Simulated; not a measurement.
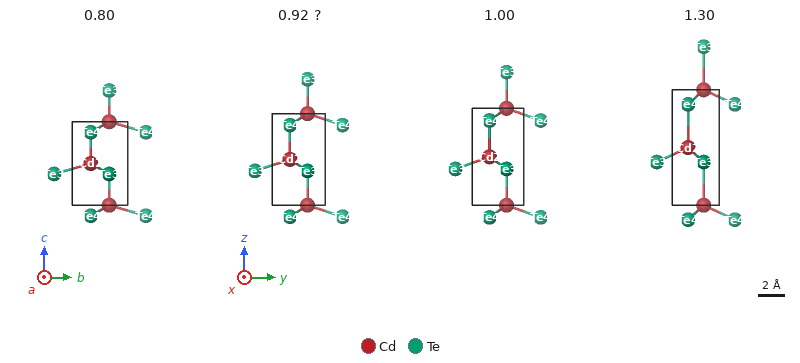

Solid CdTe (P6_3mc): the ratio of the cell's length along z to its lengths across, counted as 1 for the reference, is changed at fixed volume (a c/a path), with the atoms kept at their fractional coordinates. x, y and z are the Cartesian axes of the input. Style: ball-and-stick. Shown: the cell of the calculation, along the a axis.

These are results of an electronic-structure code, DFT PBE, scalar-relativistic, plane waves, PAW, not measurements. Set-up: plane-wave cutoff 420 eV; k-point mesh 6 × 6 × 4; occupations gaussian; smearing width 0.05 eV; no spin polarisation. Energies (free energies at the smearing named) are counted from the relaxed crystal.

| axial ratio over its reference value | energy change (meV/atom) |
| --- | --- |
| 0.80 | 313 |
| 0.85 | 154 |
| 0.92 | ? |
| 0.96 | 8 |
| 1.00 | 0 |
| 1.05 | 11 |
| 1.10 | 39 |
| 1.20 | 129 |
| 1.30 | 247 |

One row is withheld. What is its energy?

A straight line between the two neighbours gives 61 meV/atom. A cubic through the four nearest rows (0.80, 0.85, 0.96, 1.00) gives, with Lagrange weights, (−0.1400)(313) + (0.4655)(154) + (0.9545)(8) + (−0.2800)(0) = 36 meV/atom. The calculation gives 37 meV/atom, so the cubic is 1 meV/atom too low and the straight line 24 meV/atom too high, as the curve bends upwards here.

The whole profile:

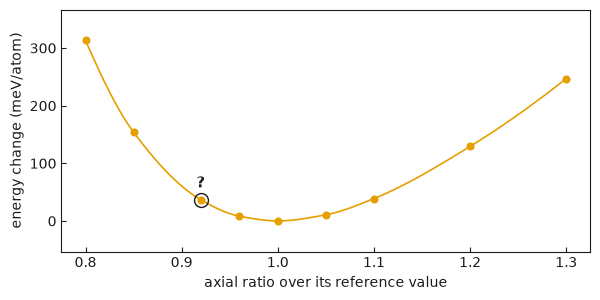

Time and hardware: 9 of the runs behind this (PBE single point; inputs of 4 atoms) took 8.4 to 14 s of wall time each (median 9.3 s), on one thread of Intel Xeon Platinum 8259CL (Skylake/Cascade Lake). Launch command: `dft run input.yaml --threads 1 --pin off --max-ram 2560MiB --backend cpu --events-out ev --progress --plain --runs-dir out`. The hosts were shared, so the times are rough. The program was a development build.
